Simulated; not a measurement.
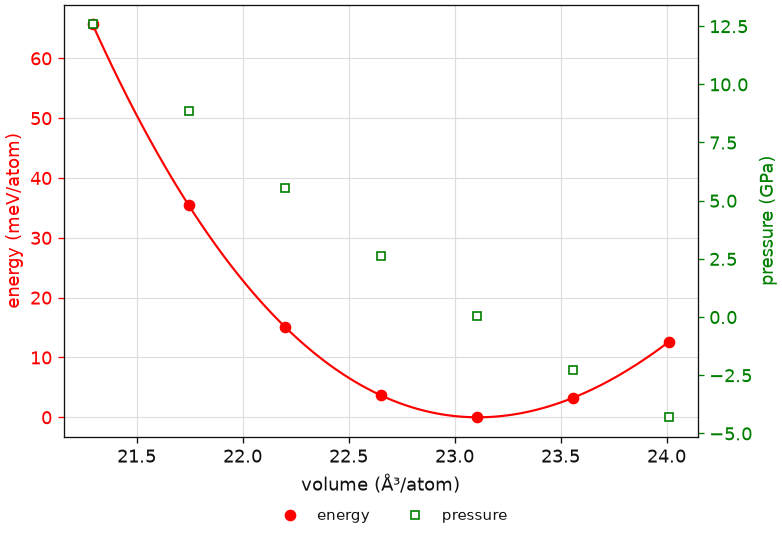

Plotted: energy and pressure against volume for TePt, space group R-3m (No. 166).

The given structure:
```cif
data_structure
_symmetry_space_group_name_H-M 'P 1'
_symmetry_Int_Tables_number 1
_cell_length_a 7.0431
_cell_length_b 7.0431
_cell_length_c 7.0431
_cell_angle_alpha 32.682
_cell_angle_beta 32.682
_cell_angle_gamma 32.682
_cell_volume 90.60
loop_
_atom_site_label
_atom_site_type_symbol
_atom_site_fract_x
_atom_site_fract_y
_atom_site_fract_z
_atom_site_occupancy
Pt1 Pt 0.12967 0.12967 0.12967 1
Pt2 Pt 0.87033 0.87033 0.87033 1
Te1 Te 0.40200 0.40200 0.40200 1
Te2 Te 0.59800 0.59800 0.59800 1
```

Calculation: plane-wave DFT, no spin polarisation; energies at scaled volumes of the given cell, shape and fractions fixed, counted from the fit's minimum, third-order Birch-Murnaghan fit. Level: r2SCAN.

- k mesh: 8×8×8
- occupations: Fermi–Dirac
- smearing width: 0.05 eV
- potentials: built-in PAW
- wave cutoff: 500 eV
- density cutoff: 2000 eV

Question: What equilibrium volume and bulk modulus follow from the curve?

Answer: A third-order Birch–Murnaghan fit gives V0 = 23.11 Å³/atom, B0 = 124 GPa and B′ = 5.1.

Question: Read off the course of the pressure.

Answer: It falls from 12.58 GPa at volume 21.29 Å³/atom to −4.31 GPa at 24.01 Å³/atom, and changes sign near 23.11 Å³/atom.

Keep in mind: spin-orbit coupling left out, heavy elements; the atomic fractions, and in a volume scan the shape, are frozen while scaling, which makes layered, chain and framework solids too stiff.

The computed values:

```
volume (Å³/atom)  energy (meV/atom)  pressure (GPa)
           21.29              65.65           12.58
           21.75              35.44            8.86
           22.20              15.16            5.56
           22.65               3.68            2.63
           23.10               0.00            0.03
           23.56               3.24           -2.27
           24.01              12.61           -4.31
```

Run time: a run of the r2SCAN equation of state behind this (4 atoms in its input) took 3.3 min of wall time on one thread of Intel Xeon at 2.3 GHz. The host was shared with other jobs. The program was a development build.
